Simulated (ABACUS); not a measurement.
# A series of single points on Na2S

System: Na2S (3 atoms in the cell).
Method: Kohn-Sham DFT of a periodic cell, PBEsol, PseudoDojo NC SR 0.4.1 PBEsol standard, no spin polarisation (ABACUS 3.10.1).

The 7 runs differ only in the geometry, by an even scaling of the cell at fixed fractional positions. The structure derives from an entry of the Crystallography Open Database.

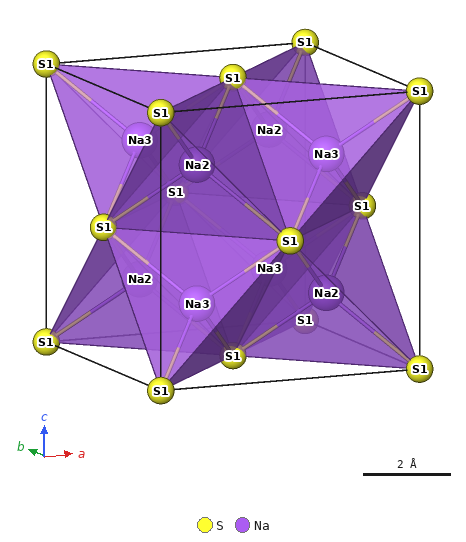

Figure 1. The structure of run 4 (polyhedral view of the cell 4 times as large as that of the calculation, set on its symmetry axes, seen slightly off an axis; polyhedra are completed across the faces of the cell; atoms are numbered from 1 in the order of the input). An atom can appear more than once, as a periodic image.

## Input of run 4
```
INPUT_PARAMETERS
suffix              Na2S
calculation         scf
basis_type          pw
pseudo_dir          ./
symmetry            1
dft_functional      pbesol
ecutwfc             89
pseudo_rcut         7
nspin               1
nbands              16
ks_solver           dav
smearing_method     fd
smearing_sigma      0.00367493
scf_thr             1e-08
scf_nmax            100
mixing_type         broyden
mixing_beta         0.7
cal_force           1
cal_stress          1
kpar                4
```

## File STRU of run 4
```
ATOMIC_SPECIES
S 32.0600 S.upf
Na 22.9898 Na.upf

LATTICE_CONSTANT
1.8897261246

LATTICE_VECTORS
0.0000000000 3.2735000000 3.2735000000
3.2735000000 0.0000000000 3.2735000000
3.2735000000 3.2735000000 0.0000000000

ATOMIC_POSITIONS
Direct

S
0.0
1
0.0000000000 0.0000000000 0.0000000000 1 1 1

Na
0.0
2
0.7500000000 0.7500000000 0.7500000000 1 1 1
0.2500000000 0.2500000000 0.2500000000 1 1 1
```

## File KPT of run 4
```
K_POINTS
0
Gamma
7 7 7 0 0 0
```

Command:
```bash
OMP_NUM_THREADS=1 mpirun -np 4 abacus > log
```

Run 3 differs from it as follows:
```diff
-0.0000000000 3.2735000000 3.2735000000
-3.2735000000 0.0000000000 3.2735000000
-3.2735000000 3.2735000000 0.0000000000
+0.0000000000 3.2515295394 3.2515295394
+3.2515295394 0.0000000000 3.2515295394
+3.2515295394 3.2515295394 0.0000000000
```

## Results, with one run withheld

```csv
run,volume per atom (Å³),"free energy per atom, from the lowest run given (meV)",pressure (GPa),gap on the mesh (eV)
1,21.982,3.02,1.35,2.56
2,22.450,0.12,0.64,2.49
3,22.918,?,?,?
4,23.385,0.00,−0.57,2.36
5,23.853,2.40,−1.08,2.30
6,24.321,6.21,−1.54,2.24
7,24.789,11.29,−1.95,2.18
```

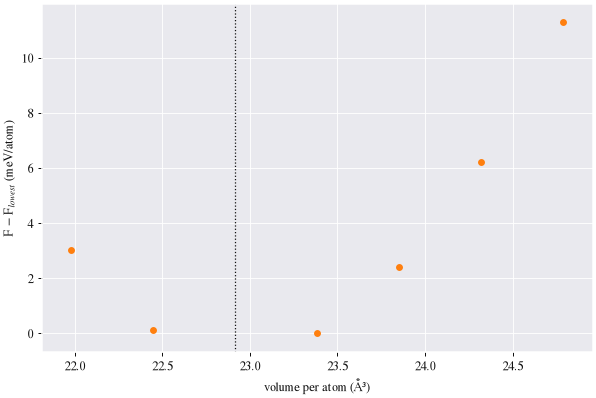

Figure 2. Free energy per atom of the runs given; the dotted line marks run 3.

Estimate the energy of run 3 from the others.

A cubic polynomial in V^(−2/3) (the Birch–Murnaghan form), fitted to the 6 runs given, misses them by under 0.01 meV per atom. With x = V^(−2/3) − 0.12213 Å⁻², it reads F = 0.16504 − 1098.5 x + 3.061e+05 x² + 4.5937e+05 x³ (meV per atom). At run 3 it gives −0.82 meV per atom, and the run itself gives −0.82. The slope of the fit gives a pressure −dF/dV of 0.01 GPa there, and the run prints 0.01 GPa. The fit has its minimum at 22.925 Å³ per atom, where V d²F/dV² gives 29.4 GPa: the bulk modulus at this level, since symmetry fixes the shape and the positions. The gap on the mesh goes, without turning, from 2.56 eV in run 1 to 2.18 eV in run 7; run 3 has 2.42 eV. These are gaps of this functional on this mesh, which can miss the band edges; they aren't the measured gap.

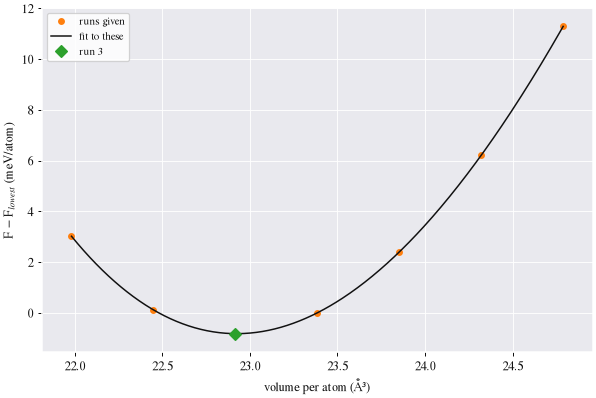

Figure 3. The fit and the withheld run.

## Some lines of the output (run 3)
```
[...]
                          Volume (Bohr^3) = 463.97
                             Volume (A^3) = 68.7531
 E_Fermi        0.1653643401         2.2498972712
 E_Fermi        0.2561619558         3.4852622098
 E_Fermi        0.2360338852         3.2114057597
 E_Fermi        0.2401231861         3.2670435530
 E_Fermi        0.2407757499         3.2759221382
 E_Fermi        0.2412319428         3.2821289614
 E_KS(sigma->0) -204.7982050244      -2786.4225285040
 E_Fermi        0.2412803775         3.2827879489
 final etot is -2786.4225285 eV
 EFERMI = 3.2827879489 eV
 TOTAL-PRESSURE: 0.063071 KBAR
 !FINAL_ETOT_IS -2786.4225285039542541 eV
```

Timing: 7 timed runs behind this (PBEsol equation of state; inputs of 3 atoms) needed 5.6 to 6.1 s of wall time each (median 5.9 s), on 4 MPI ranks of AMD EPYC 9R45 (Zen 5). The hosts were shared with other jobs.
